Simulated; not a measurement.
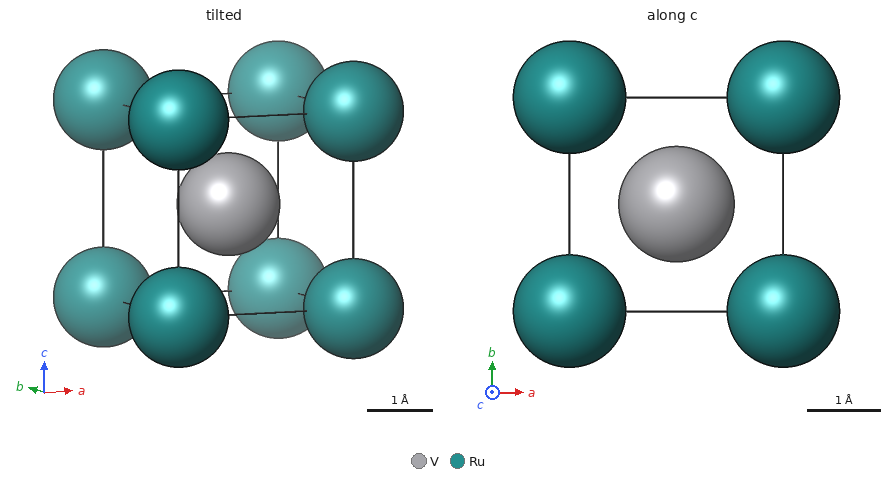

Figure: spheres-only view slightly off an axis and along the c axis. The frame is the conventional unit cell; atoms at its boundary are shown with their periodic copies.

VRu, space group P4/mmm (No. 123), a = 2.960 Å, b = 2.960 Å, c = 3.090 Å, α = 90.00°, β = 90.00°, γ = 90.00°. The model was built from a structure as deposited in the Crystallography Open Database. Earlier steps of the study may have refined or changed the cell and positions. An electronic-structure calculation with the program was run on it.

This one geometry was computed with an electronic-structure code (DFT, plane waves, PAW) at three levels of theory: PBE, PBE with spin-orbit coupling and PBEsol.

Which level gives the highest pressure at this volume, and what does that say about its equilibrium volume?

Answer. Highest: PBE (1.3 GPa) and PBE with spin-orbit coupling (1.4 GPa), which points to the largest equilibrium volume. Lowest, with the smallest volume: PBEsol (-8.0 GPa). Levels within 0.5 GPa of each other can't be told apart.

How does the band gap change with the level of theory?

Answer. All levels give a metal.

Collect the results in a table.

Answer.
| level | cutoff (eV) | k-mesh of the run's cell | gap (eV) | pressure (GPa) | absolute moment (μB/atom) |
| --- | --- | --- | --- | --- | --- |
| PBE | 420 | 12×12×12 | metal | 1.3 | 0.31 |
| PBE with spin-orbit coupling | 420 | 12×12×12 | metal | 1.4 | 0.31 |
| PBEsol | 420 | 12×12×12 | metal | -8.0 | 0.13 |

Gaps are taken on the k-mesh or band path of each run.

Wall time of the runs with 2 atoms in the input: PBE single point, 3 s on 8 threads of Arm Neoverse V2; PBEsol single point, 6.8 s on 4 threads of Intel Xeon Platinum 8259CL (Skylake/Cascade Lake); PBE single point with spin-orbit coupling, 14 s on 8 threads of Arm Neoverse V2. Each time covers all that its run computed. The hosts were shared with other jobs. The program was a development build.
